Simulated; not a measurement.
**Geometry relaxation, with input and output: Eu$_{4}$Zn$_{8}$Si$_{7}$ (part 1 of 3)**

- system: Eu$_{4}$Zn$_{8}$Si$_{7}$ (defect cell, 19 atoms in the cell)
- method: DFT PBE, scalar-relativistic, plane waves, PAW, spin-polarised

The structure derives from a Materials Project entry. It belongs to a series of runs on one base structure; here: V_Si, charge +0, atoms relaxed at the host's cell. Figures and captions count atoms from 1; the log counts them from 0 in places.

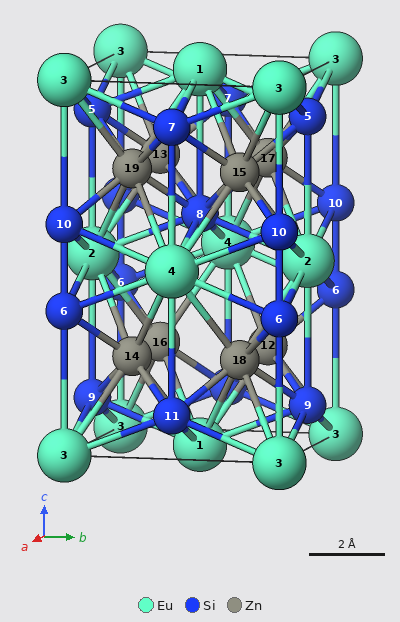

**Figure 1.** The input geometry (ball-and-stick view of the cell of the calculation, seen slightly off an axis; atoms are numbered from 1 in the order of the input). An atom can appear more than once, as a periodic image.

**Input**
```yaml
crystal:
  lattice:
    - [4.2428382075, 4.2428382075, 0.0]
    - [4.2428382075, -4.2428382075, 0.0]
    - [0.0, 0.0, -10.2245760034]
  atoms:
    - { symbol: Eu, position: [0.5, 0.5, 0.0], spin: 7.42 }
    - { symbol: Eu, position: [0.5, 1.0, 0.5], spin: 7.42 }
    - { symbol: Eu, position: [0.0, 1.0, 0.0], spin: 7.42 }
    - { symbol: Eu, position: [0.0, 0.5, 0.5], spin: 7.42 }
    - { symbol: Si, position: [0.5, 0.0, 0.884362383] }
    - { symbol: Si, position: [0.0, 0.0, 0.384362383] }
    - { symbol: Si, position: [0.0, 0.5, 0.884362383] }
    - { symbol: Si, position: [0.5, 0.5, 0.615637617] }
    - { symbol: Si, position: [0.5, 0.0, 0.115637617] }
    - { symbol: Si, position: [0.0, 0.0, 0.615637617] }
    - { symbol: Si, position: [0.0, 0.5, 0.115637617] }
    - { symbol: Zn, position: [0.25, 0.75, 0.25] }
    - { symbol: Zn, position: [0.25, 0.25, 0.75] }
    - { symbol: Zn, position: [0.75, 0.25, 0.25] }
    - { symbol: Zn, position: [0.75, 0.75, 0.75] }
    - { symbol: Zn, position: [0.25, 0.25, 0.25] }
    - { symbol: Zn, position: [0.25, 0.75, 0.75] }
    - { symbol: Zn, position: [0.75, 0.75, 0.25] }
    - { symbol: Zn, position: [0.75, 0.25, 0.75] }
basis:
  ecutwfc: 420
  xc_grid: 2
kpoints:
  mp_grid: { grid: [4, 4, 2], shift: [0.5, 0.5, 0.5] }
hamiltonian:
  xc: pbe
scf:
  occupations: { method: gaussian, width: 0.05 }
  lower_state_search: "off"
output:
  forces: true
  stress: false
  eigenvalues: true
  populations: true
  hubbard: { sites: [{ species: Eu, l: f }] }
  write_density: true
  write_potential: true
  elf: true
  volumetric_format: npy
magnetization:
  spin_polarized: true
relax:
  adjacent_minimum: "off"
  f_tol: 0.03
  max_steps: 40
```

Launch command:
```bash
dft run input.yaml --threads 8 --pin off --max-ram 14336MiB --backend cpu --events-out ev --progress --plain --runs-dir out
```

**What the program printed**
```
Eu: projections on atomic orbitals take those of the free atom [Kr 4d10] 4f7 5s2 5p6 5d0 6s2, of charge +0.00 (hamiltonian.pseudopotentials.projection_atoms); the dataset's partial waves leave at most 1.0e-3 of an orbital's norm unspanned inside its sphere
Engine: dft, aarch64-unknown-linux-gnu
Pseudopotentials: kind: paw
Pseudopotential: Eu, paw, valence charge 17, recommended cutoff 420 eV (normal), Eu.paw
Pseudopotential: Si, paw, valence charge 4, recommended cutoff 420 eV (normal), Si.paw
Pseudopotential: Zn, paw, valence charge 12, recommended cutoff 420 eV (normal), Zn.paw
Functional definition: PBE
  parameter kappa = 0.804
  parameter beta = 0.06672455060314922
  exchange = pbe_x(kappa = kappa, mu = beta*pi^2/3)
  correlation = pbe_c(beta = beta)
Crystal: 19 atoms, lattice volume = 368.119 Å³
Basis set: ecut = 420 eV, 7159 PW (Γ), exchange–correlation on 90×90×144 points (8 copies of the dense FFT grid, shifted against one another)
Bands: 134, of which v1, the nominal top of the filled ones, is band 96 counted from 1 (95 counted from 0)
Symmetry: 8 space group operations
Space group: P4mm (ITA 99), of the structure as read, at distance tolerance 7.2e-5 Å
Magnetic group: BNS 99.163 (UNI 823), of the structure as read, at distance tolerance 7.2e-5 Å
k-points: 3 of 32 (time reversal used)
Non-local potential: Eu, projectors of the file, l = 0: 3, l = 1: 2, l = 2: 2, l = 3: 3
Non-local potential: Si, projectors of the file, l = 0: 2, l = 1: 2, l = 2: 2
Non-local potential: Zn, projectors of the file, l = 0: 2, l = 1: 2, l = 2: 3, l = 3: 1
PAW form: soft (Blöchl's): semilocal exchange-correlation on the pseudo side does not see the compensation charge
PAW one-centre angular grid: Eu, 590 points (default); XC on 64 Gauss nodes
PAW one-centre angular grid: Si, 110 points (default); XC on 64 Gauss nodes
PAW one-centre angular grid: Zn, 590 points (default); XC on 64 Gauss nodes
Initial density: superposition of atomic densities (chi_scale 0.1, normalization cell)
Starting moments: Σ|m| = 29.68 μB on 4 of 19 sites
Initial wavefunctions: pseudopotential atomic-orbital guess
Functional: x = pbe(κ = 0.804, μ = 0.2195149727645171), c = pbe(β = 0.06672455060314922)
SCF iter   1: F=—  HF=-66072.060612 eV  |F-HF|=—  |Δ(HF+E_count)|=         —  Δρ=2.05e-1 (↑2.05e-1 ↓1.54e-1)  dr2=3.18e1  dr2_m=1.06e2  M=29.923 μB ∫|m|=30.492 μB  β_m=1.00  ethr=3.10e-3  ⟨swp⟩=7.2  Hψ=3713  notcnv=0  defer=8
preconditioner: auto → Resta (q_TF=auto, 2.448 Å⁻¹)  ε∞=10.4  [insulator: Δε(μ)=0.065 eV  Ē_g=8.584 eV  σ=0.050 eV  W_gap=0.62  n_scr=106 (ndim 8)  ℏωp=26.3 eV  f_vac=0.000  D(μ)=6.04/eV (n_scr^D=36)  ε∞_Penn≈10.4]
spin=Collinear: Resta preconditioning applied to the charge; magnetization (m = ρ↑ − ρ↓) channel mixes plain (no charge-response kernel on spin).
SCF iter   2: F=—  HF=-66045.952614 eV  |F-HF|=—  |Δ(HF+E_count)|=    2.61e1  Δρ=2.08e-2 (↑2.08e-2 ↓2.02e-2)  dr2=4.58e0  dr2_m=9.13e-1  M=27.669 μB ∫|m|=28.788 μB  β_m=0.30  ethr=3.10e-3  ⟨swp⟩=3.5  Hψ=2029  notcnv=0  defer=111
preconditioner: auto → Kerker (q_TF=auto, 2.448 Å⁻¹)  [metal: Δε(μ)=0.042 eV  Ē_g=9.556 eV  σ=0.050 eV  W_gap=0.44  n_scr=106 (ndim 8)  ℏωp=26.3 eV  f_vac=0.000  D(μ)=6.55/eV (n_scr^D=36)]
spin=Collinear: Kerker preconditioning applied to the charge; magnetization (m = ρ↑ − ρ↓) channel mixes plain (no charge-response kernel on spin).
SCF iter   3: F=—  HF=-66059.415951 eV  |F-HF|=—  |Δ(HF+E_count)|=    1.35e1  Δρ=2.11e-2 (↑2.11e-2 ↓1.13e-2)  dr2=2.90e0  dr2_m=5.96e-1  M=27.897 μB ∫|m|=28.850 μB  β_m=1.00  ethr=2.39e-3  ⟨swp⟩=3.7  Hψ=1366  notcnv=0  defer=107
SCF iter   4: F=—  HF=-66065.930530 eV  |F-HF|=—  |Δ(HF+E_count)|=    6.51e0  Δρ=4.28e-2 (↑4.28e-2 ↓4.10e-3)  dr2=7.81e0  dr2_m=1.60e0  M=26.494 μB ∫|m|=27.294 μB  β_m=0.30  ethr=1.51e-3  ⟨swp⟩=6.3  Hψ=2243  notcnv=0  defer=114
SCF iter   5: F=—  HF=-66070.778030 eV  |F-HF|=—  |Δ(HF+E_count)|=    4.85e0  Δρ=1.70e-2 (↑1.70e-2 ↓4.18e-3)  dr2=1.03e0  dr2_m=2.94e-1  M=27.396 μB ∫|m|=28.098 μB  β_m=0.30  ethr=1.51e-3  ⟨swp⟩=3.5  Hψ=1460  notcnv=0  defer=118
SCF iter   6: F=—  HF=-66073.113255 eV  |F-HF|=—  |Δ(HF+E_count)|=    2.34e0  Δρ=8.30e-3 (↑8.30e-3 ↓3.10e-3)  dr2=1.78e-1  dr2_m=8.00e-2  M=27.828 μB ∫|m|=28.479 μB  β_m=1.00  ethr=5.38e-4  ⟨swp⟩=4.8  Hψ=1266  notcnv=0  defer=120
SCF iter   7: F=—  HF=-66074.370101 eV  |F-HF|=—  |Δ(HF+E_count)|=    1.26e0  Δρ=4.47e-3 (↑4.47e-3 ↓2.00e-3)  dr2=1.06e-1  dr2_m=9.83e-3  M=27.808 μB ∫|m|=28.438 μB  β_m=1.00  ethr=9.25e-5  ⟨swp⟩=4.7  Hψ=1731  notcnv=0  defer=111
SCF iter   8: F=—  HF=-66075.065933 eV  |F-HF|=—  |Δ(HF+E_count)|=   6.96e-1  Δρ=3.36e-3 (↑3.36e-3 ↓1.28e-3)  dr2=5.82e-2  dr2_m=6.11e-3  M=27.783 μB ∫|m|=28.419 μB  β_m=0.30  ethr=5.52e-5  ⟨swp⟩=4.5  Hψ=1734  notcnv=0  defer=110
Mixer restart at iter 8: flushing history
spin-set hold released at iteration 8 (site moments contracting): the magnetisation degrees of freedom join the quasi-Newton model from the next iteration; the mixer history was flushed
SCF iter   9: F=—  HF=-66075.314233 eV  |F-HF|=—  |Δ(HF+E_count)|=   2.48e-1  Δρ=4.32e-3 (↑4.32e-3 ↓1.21e-3)  dr2=6.41e-2  dr2_m=2.21e-2  M=27.622 μB ∫|m|=28.272 μB  β_m=0.40  ethr=3.03e-5  ⟨swp⟩=4.5  Hψ=1729  notcnv=0  defer=113
SCF iter  10: F=—  HF=-66075.491663 eV  |F-HF|=—  |Δ(HF+E_count)|=   1.77e-1  Δρ=6.38e-3 (↑6.38e-3 ↓1.01e-3)  dr2=1.83e-1  dr2_m=2.95e-2  M=27.824 μB ∫|m|=28.464 μB  β_m=0.47  ethr=3.03e-5  ⟨swp⟩=5.5  Hψ=1886  notcnv=0  defer=112
SCF iter  11: F=—  HF=-66075.561975 eV  |F-HF|=—  |Δ(HF+E_count)|=   7.03e-2  Δρ=3.25e-3 (↑3.25e-3 ↓5.43e-4)  dr2=5.12e-2  dr2_m=7.88e-3  M=27.765 μB ∫|m|=28.403 μB  β_m=0.34  ethr=3.03e-5  ⟨swp⟩=5.5  Hψ=1799  notcnv=0  defer=108
SCF iter  12: F=—  HF=-66075.558850 eV  |F-HF|=—  |Δ(HF+E_count)|=   3.13e-3  Δρ=9.17e-4 (↑9.17e-4 ↓4.93e-4)  dr2=2.85e-3  dr2_m=1.33e-3  M=27.700 μB ∫|m|=28.357 μB  β_m=0.57  ethr=2.67e-5  ⟨swp⟩=4.7  Hψ=1032  notcnv=0  defer=113
SCF iter  13: F=—  HF=-66075.559482 eV  |F-HF|=—  |Δ(HF+E_count)|=   6.32e-4  Δρ=1.07e-3 (↑1.07e-3 ↓2.01e-4)  dr2=4.01e-3  dr2_m=1.17e-3  M=27.696 μB ∫|m|=28.353 μB  β_m=0.57  ethr=1.48e-6  ⟨swp⟩=2.0  Hψ=1438  notcnv=0  defer=112
SCF iter  14: F=—  HF=-66075.559412 eV  |F-HF|=—  |Δ(HF+E_count)|=   7.00e-5  Δρ=8.22e-4 (↑8.22e-4 ↓1.38e-4)  dr2=2.29e-3  dr2_m=6.95e-4  M=27.690 μB ∫|m|=28.352 μB  β_m=0.49  ethr=1.48e-6  ⟨swp⟩=4.2  Hψ=903  notcnv=0  defer=112
SCF iter  15: F=—  HF=-66075.559289 eV  |F-HF|=—  |Δ(HF+E_count)|=   1.23e-4  Δρ=1.41e-4 (↑1.41e-4 ↓3.27e-5)  dr2=1.11e-4  dr2_m=1.70e-5  M=27.706 μB ∫|m|=28.367 μB  β_m=0.68  ethr=1.19e-6  ⟨swp⟩=2.0  Hψ=830  notcnv=0  defer=112
SCF iter  16: F=—  HF=-66075.559286 eV  |F-HF|=—  |Δ(HF+E_count)|=   2.86e-6  Δρ=6.01e-5 (↑6.01e-5 ↓2.45e-5)  dr2=2.81e-5  dr2_m=2.45e-6  M=27.709 μB ∫|m|=28.370 μB  β_m=0.61  ethr=5.77e-8  ⟨swp⟩=1.3  Hψ=859  notcnv=0  defer=112
SCF iter  17: F=-66075.559281 eV  HF=-66075.559284 eV  |F-HF|=3.05e-6  |Δ(HF+E_count)|=   2.31e-6  Δρ=1.74e-5 (↑1.74e-5 ↓1.27e-5)  dr2=4.10e-6  dr2_m=1.11e-7  M=27.709 μB ∫|m|=28.371 μB  ethr=1.17e-8  ⟨swp⟩=21.8  Hψ=9605  notcnv=0
SCF 1 converged in 17 iterations: F = -66075.559281 eV  dr2 = 4.10e-6
  greatest PAW one-centre occupation: 1.000 electrons in one spin orbital (limit 2), on the Eu atom at site 3 (counted from 0), in its partial waves of l = 0
relax step   1: F+E_penalty+E_count = -66075.55928058 eV  Δ(F+E_penalty+E_count) = +0.000e0 eV  max|allowed force component| = 6.644e-1 eV/Å  Δτ_max = 0.0000 Å  (17 SCF iters, dr2 threshold 2.25e-5 eV, accepted)
Initial density: handed on by an earlier stage of this run
Starting moments: Σ|m| = 29.68 μB on 4 of 19 sites; this step starts from the density that it was given
Initial wavefunctions: those handed on with the density
iter 1 solved again at ethr=9.30e-5 eV; its pass at ethr=3.10e-3 eV (dr2=1.79e-1 eV) is discarded
SCF iter   1: F=—  HF=-66074.310594 eV  |F-HF|=—  |Δ(HF+E_count)|=         —  Δρ=2.88e-2 (↑2.88e-2 ↓2.41e-2)  dr2=1.77e-1  dr2_m=2.35e0  M=27.760 μB ∫|m|=28.377 μB  β_m=0.30  ethr=9.30e-5  ⟨swp⟩=1.0  Hψ=3289  notcnv=0  defer=117
preconditioner: auto → Kerker (q_TF=auto, 2.448 Å⁻¹)  [metal: Δε(μ)=0.077 eV  Ē_g=10.297 eV  σ=0.050 eV  W_gap=0.49  n_scr=106 (ndim 8)  ℏωp=26.3 eV  f_vac=0.000  D(μ)=6.82/eV (n_scr^D=36)]
spin=Collinear: Kerker preconditioning applied to the charge; magnetization (m = ρ↑ − ρ↓) channel mixes plain (no charge-response kernel on spin).
SCF iter   2: F=—  HF=-66075.002738 eV  |F-HF|=—  |Δ(HF+E_count)|=   6.92e-1  Δρ=2.05e-2 (↑2.05e-2 ↓1.76e-2)  dr2=1.06e-1  dr2_m=1.21e0  M=27.724 μB ∫|m|=28.349 μB  β_m=0.65  ethr=9.21e-5  ⟨swp⟩=3.3  Hψ=1576  notcnv=0  defer=117
SCF iter   3: F=—  HF=-66075.870981 eV  |F-HF|=—  |Δ(HF+E_count)|=   8.68e-1  Δρ=1.94e-2 (↑1.94e-2 ↓1.44e-3)  dr2=1.65e0  dr2_m=3.24e-1  M=27.801 μB ∫|m|=28.352 μB  β_m=0.42  ethr=5.51e-5  ⟨swp⟩=3.8  Hψ=2549  notcnv=0  defer=121  recentre
SCF iter   4: F=—  HF=-66075.722877 eV  |F-HF|=—  |Δ(HF+E_count)|=   1.48e-1  Δρ=3.80e-3 (↑3.80e-3 ↓8.81e-4)  dr2=5.98e-2  dr2_m=1.27e-2  M=27.837 μB ∫|m|=28.430 μB  β_m=0.34  ethr=5.51e-5  ⟨swp⟩=3.2  Hψ=2037  notcnv=0  defer=120
SCF iter   5: F=—  HF=-66075.717439 eV  |F-HF|=—  |Δ(HF+E_count)|=   5.44e-3  Δρ=7.45e-4 (↑7.45e-4 ↓7.43e-4)  dr2=5.37e-3  dr2_m=8.13e-4  M=27.758 μB ∫|m|=28.356 μB  β_m=0.61  ethr=3.12e-5  ⟨swp⟩=3.2  Hψ=893  notcnv=0  defer=120
SCF iter   6: F=—  HF=-66075.720830 eV  |F-HF|=—  |Δ(HF+E_count)|=   3.39e-3  Δρ=8.09e-4 (↑8.09e-4 ↓2.61e-4)  dr2=4.91e-3  dr2_m=6.54e-4  M=27.747 μB ∫|m|=28.344 μB  β_m=0.69  ethr=2.80e-6  ⟨swp⟩=2.0  Hψ=1392  notcnv=0  defer=120
SCF iter   7: F=—  HF=-66075.721723 eV  |F-HF|=—  |Δ(HF+E_count)|=   8.92e-4  Δρ=2.02e-3 (↑2.02e-3 ↓9.02e-5)  dr2=1.75e-2  dr2_m=3.40e-3  M=27.758 μB ∫|m|=28.352 μB  β_m=0.42  ethr=2.55e-6  ⟨swp⟩=3.7  Hψ=1364  notcnv=0  defer=120  recentre
SCF iter   8: F=—  HF=-66075.720614 eV  |F-HF|=—  |Δ(HF+E_count)|=   1.11e-3  Δρ=1.89e-4 (↑1.89e-4 ↓8.85e-5)  dr2=5.89e-4  dr2_m=2.67e-5  M=27.767 μB ∫|m|=28.355 μB  β_m=0.60  ethr=2.55e-6  ⟨swp⟩=2.2  Hψ=949  notcnv=0  defer=117
SCF iter   9: F=—  HF=-66075.720604 eV  |F-HF|=—  |Δ(HF+E_count)|=   9.35e-6  Δρ=3.60e-4 (↑3.60e-4 ↓4.62e-5)  dr2=7.83e-4  dr2_m=1.12e-4  M=27.758 μB ∫|m|=28.346 μB  β_m=0.60  ethr=3.07e-7  ⟨swp⟩=2.0  Hψ=1009  notcnv=0  defer=117
SCF iter  10: F=—  HF=-66075.720556 eV  |F-HF|=—  |Δ(HF+E_count)|=   4.79e-5  Δρ=5.83e-5 (↑5.83e-5 ↓1.79e-5)  dr2=3.10e-5  dr2_m=2.23e-6  M=27.767 μB ∫|m|=28.351 μB  β_m=0.63  ethr=3.07e-7  ⟨swp⟩=1.5  Hψ=727  notcnv=0  defer=117
SCF iter  11: F=-66075.720552 eV  HF=-66075.720556 eV  |F-HF|=4.10e-6  |Δ(HF+E_count)|=   7.63e-7  Δρ=2.40e-5 (↑2.40e-5 ↓1.44e-5)  dr2=3.31e-6  dr2_m=4.99e-7  M=27.769 μB ∫|m|=28.352 μB  ethr=1.44e-8  ⟨swp⟩=19.3  Hψ=8782  notcnv=0
SCF 2 converged in 11 iterations: F = -66075.720552 eV  dr2 = 3.31e-6
relax step   2: F+E_penalty+E_count = -66075.72055155 eV  Δ(F+E_penalty+E_count) = -1.613e-1 eV  max|allowed force component| = 2.418e-1 eV/Å  Δτ_max = 0.1285 Å  (11 SCF iters, dr2 threshold 2.76e-5 eV, accepted)
```

Timing: the PBE relaxation behind this (19 atoms in its input) took 34 s of wall time on 8 threads of Arm Neoverse V2, with a peak memory of 1.6 GiB. The machine was shared, so the time is rough. The program was a development build.
